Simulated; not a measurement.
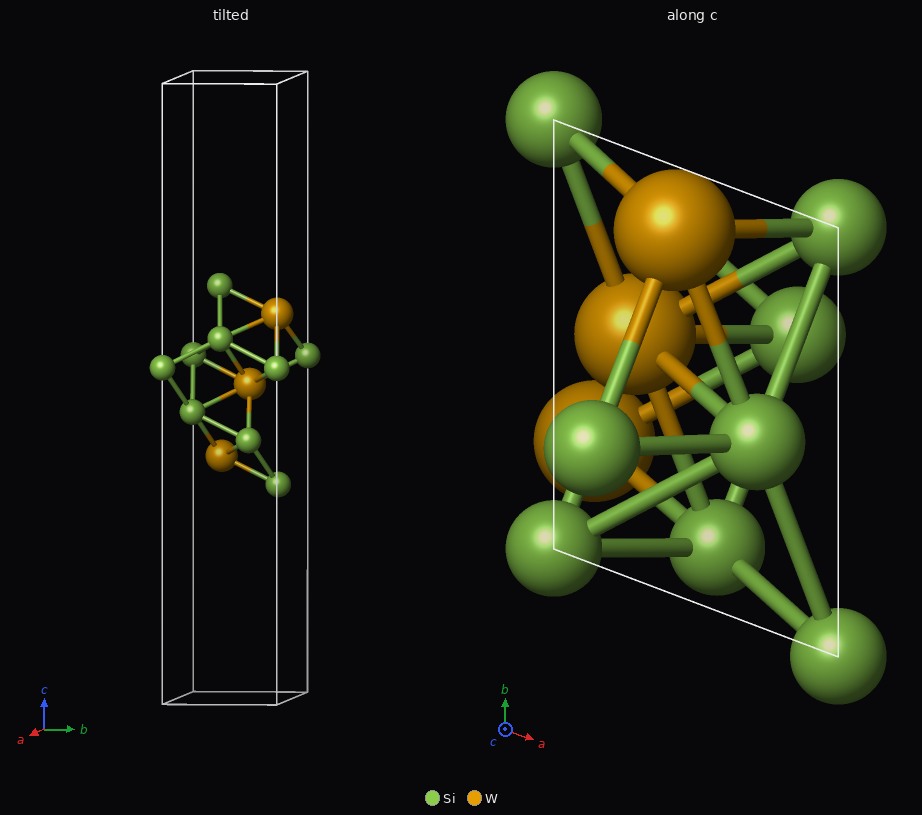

Shown here is a ball-and-stick view of the crystal, taken slightly off an axis and along the c axis. The parallelepiped is the simulation cell.

The formula is Si₂W. The cell comprises 3 formula units: 6 Si, 3 W.

Starting structure: a structure based on an entry of the Crystallography Open Database, from which, or from its relaxed cell, a slab was cut. The atoms were relaxed in a fixed cell with DFT PBEsol, scalar-relativistic, plane waves, PAW, but for four held in place.

Some atoms or directions were held in place while the rest relaxed, and force components of up to 0.9 eV/Å remain.

Run time: a run of the PBEsol relaxation behind this took 1.9 min (wall time) on 2 threads of Intel Xeon Platinum 8259CL (Skylake/Cascade Lake). Shared host; development build.
